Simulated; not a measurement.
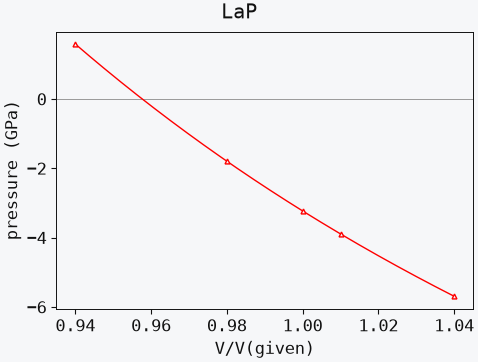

Method: periodic Kohn-Sham DFT of a crystal at fixed atoms, scaled to the stated factor times the given cell; pressure positive in compression. Level: LDA.

```json
{"setting": "method", "value": "frozen-core PAW"}
{"setting": "relativity", "value": "scalar"}
{"setting": "k mesh", "value": "10×10×10"}
{"setting": "occupations", "value": "Fermi–Dirac"}
{"setting": "smearing width", "value": "0.03 eV"}
{"setting": "wave cutoff", "value": "420 eV"}
{"setting": "PAW set", "value": "soft_2"}
```

Cell as given: a = 4.260 Å, b = 4.260 Å, c = 4.260 Å, α = 60.00°, β = 60.00°, γ = 60.00°; 2 atoms.

**Figure.** Pressure against V/V(given) for LaP, space group Fm-3m (No. 225).

V(given) is 27.34 Å³/atom.

The pressure falls from 1.581 GPa at V/V(given) 0.94 to −5.694 GPa at 1.04, and changes sign near 0.96. The volume at zero pressure from a fit of the pressures is 26.2 Å³/atom. The bulk modulus from that fit is 81.5 GPa.

Limits of the calculation: PAW files made with PBE; no spin-orbit coupling on heavy atoms.

Cost: 5 timed runs behind this (inputs of 2 atoms) took 2.3 to 9.5 s of wall time each (median 2.6 s), on one thread of Intel Xeon 6975P-C (Granite Rapids). The hosts were shared with other jobs. The program was a development build.
